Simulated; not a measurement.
# Calculations on CdAg

### Vibrations

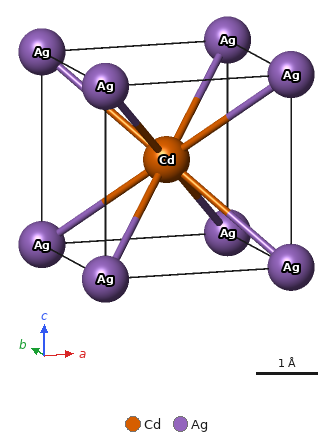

Phonons of solid CdAg, space group Pm-3m (No. 221), at the zone centre. The picture is a ball-and-stick view of the cell of the calculation, seen slightly off an axis.

These are results of DFT LDA, scalar-relativistic, plane waves, PAW, not measurements.

The input:
```yaml
crystal:
  lattice:
    - [3.2645240345, 0.0, 0.0]
    - [0.0, 3.2645240345, 0.0]
    - [0.0, 0.0, 3.2645240345]
  atoms:
    - { symbol: Cd, position: [0.5, 0.5, 0.5] }
    - { symbol: Ag, position: [0.0, 0.0, 0.0] }
basis:
  ecutwfc: 420
kpoints:
  mp_grid: { grid: [12, 12, 12] }
hamiltonian:
  xc: lda
scf:
  occupations: { method: fermi_dirac, width: 0.15 }
output:
  eigenvalues: true
phonons:
  method: dfpt
  eigenvectors: true
```

Launched with:
```bash
dft run input.yaml --threads 1 --pin off --max-ram 3072MiB --backend cpu --events-out ev --progress --plain --runs-dir out
```

The frequencies depend somewhat on the k-mesh and the smearing.

Question: List the optical modes.

Answer: The calculation's cell holds 2 atoms, so there are 3 optical modes, in 1 level. The optical modes span T₁u. No level is unstable.

| level | symmetry | frequency (cm⁻¹) | activity |
| --- | --- | --- | --- |
| 1 | T₁u | 144 | infrared-active |

The crystal is a metal, so free carriers screen the infrared response.

The modes drawn as arrows (one member of each degenerate set):

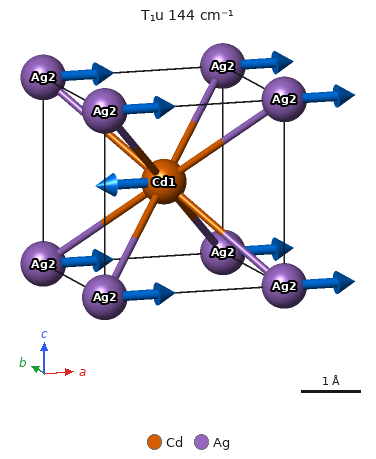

### Vibrations

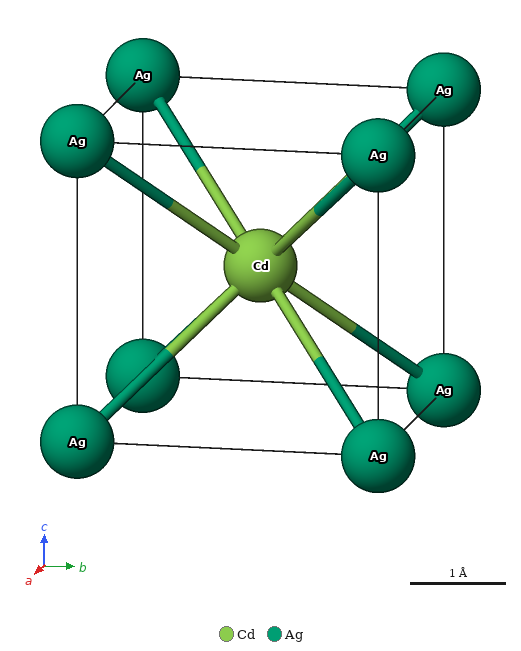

Normal modes of a crystal of CdAg at 0.98 times its rest volume, space group Pm-3m (No. 221), at the zone centre. The picture is a ball-and-stick view of the cell of the calculation, seen slightly off an axis.

Method: DFT LDA, scalar-relativistic, plane waves, PAW.

Input file:
```yaml
crystal:
  lattice:
    - [3.2426138171, 0.0, 0.0]
    - [0.0, 3.2426138171, 0.0]
    - [0.0, 0.0, 3.2426138171]
  atoms:
    - { symbol: Cd, position: [0.5, 0.5, 0.5] }
    - { symbol: Ag, position: [0.0, 0.0, 0.0] }
basis:
  ecutwfc: 420
kpoints:
  mp_grid: { grid: [12, 12, 12] }
hamiltonian:
  xc: lda
scf:
  occupations: { method: fermi_dirac, width: 0.15 }
output:
  eigenvalues: true
phonons:
  method: dfpt
  eigenvectors: true
```

Command:
```bash
dft run input.yaml --threads 1 --pin off --max-ram 3072MiB --backend cpu --events-out ev --progress --plain --runs-dir out
```

The frequencies depend somewhat on the k-mesh and the smearing.

Question: List the optical modes.

Answer: The calculation's cell holds 2 atoms, so there are 3 optical modes, in 1 level. The optical modes span T₁u. No level is unstable.

```tsv
level	symmetry	frequency (cm⁻¹)	activity
1	T₁u	152	infrared-active
```

The crystal is a metal, so free carriers screen the infrared response.

The modes drawn as arrows (one member of each degenerate set):

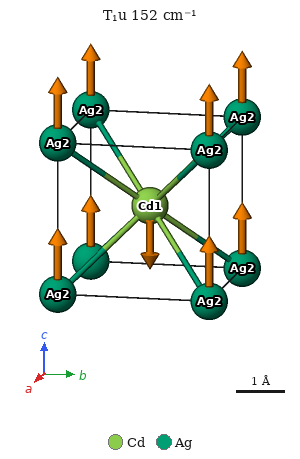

### One mode

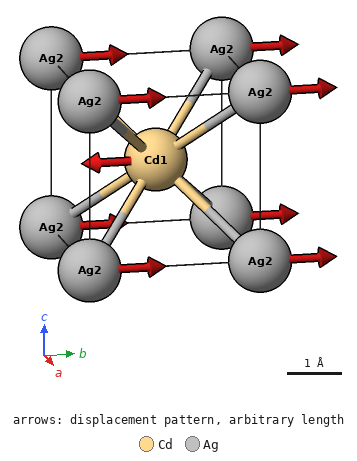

One vibrational mode of crystalline CdAg relaxed at 3 GPa at the zone centre. Displacements are drawn as red arrows; their common scale and sign are arbitrary. Style: ball-and-stick. Shown: the cell of the calculation, slightly off an axis.

All numbers below come from DFT LDA, scalar-relativistic, plane waves, PAW.

Input
```yaml
crystal:
  lattice:
    - [3.2367801677, 0.0, 0.0]
    - [0.0, 3.2367801677, 0.0]
    - [0.0, 0.0, 3.2367801677]
  atoms:
    - { symbol: Cd, position: [0.5, 0.5, 0.5] }
    - { symbol: Ag, position: [0.0, 0.0, 0.0] }
basis:
  ecutwfc: 420
kpoints:
  mp_grid: { grid: [14, 14, 14] }
hamiltonian:
  xc: lda
scf:
  occupations: { method: fermi_dirac, width: 0.15 }
output:
  eigenvalues: true
phonons:
  method: dfpt
  eigenvectors: true
```

Launched with:
```bash
dft run input.yaml --threads 1 --pin off --max-ram 3072MiB --backend cpu --events-out ev --progress --plain --runs-dir out
```

The frequencies depend somewhat on the k-mesh and the smearing.

Question: Describe the mode and give its frequency.

Answer: This is the T₁u mode (triply degenerate; one member of the set is drawn) at 155 cm⁻¹, the only optical level, infrared-active by symmetry. The Ag sublattice moves against the Cd sublattice, along b; the kinetic energy is shared as Ag 51 %, Cd 49 %. The crystal is a metal, so free carriers screen the infrared response.

### Softest mode

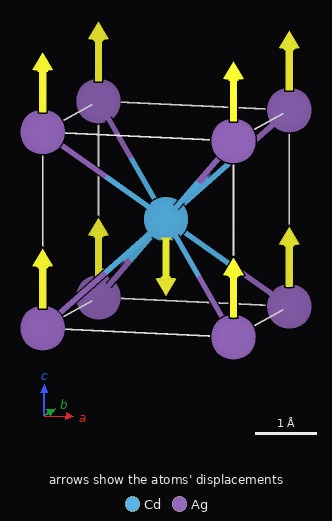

The lowest optical mode of crystalline CdAg at 1.02 times its rest volume, space group Pm-3m (No. 221), at the zone centre. Displacements are drawn as yellow arrows; their common scale and sign are arbitrary. The picture is a ball-and-stick view of the cell of the calculation, seen slightly off an axis.

Computed with DFT LDA, scalar-relativistic, plane waves, PAW. Set-up: plane-wave cutoff 420 eV; k-point mesh 12 × 12 × 12; occupations fermi dirac; smearing width 0.15 eV; no spin polarisation.

The frequencies depend somewhat on the k-mesh and the smearing.

Question: Is this crystal at a minimum with respect to the drawn distortion?

Answer: Yes: this softest mode has a real frequency, and so have all others here. That speaks for this wave vector alone: the rest of the zone wasn't checked in this run. This is the T₁u mode (triply degenerate; one member of the set is drawn) at 137 cm⁻¹, the only optical level, infrared-active by symmetry. The Ag sublattice moves against the Cd sublattice, along c; the kinetic energy is shared as Ag 51 %, Cd 49 %. The crystal is a metal, so free carriers screen the infrared response.

Run times: 4 timed runs behind this (LDA phonon) needed 23 to 50 s of wall time each, on one thread of Arm Neoverse V2 or Intel Xeon 6975P-C (Granite Rapids). The hosts were shared with other jobs. The program was a development build.
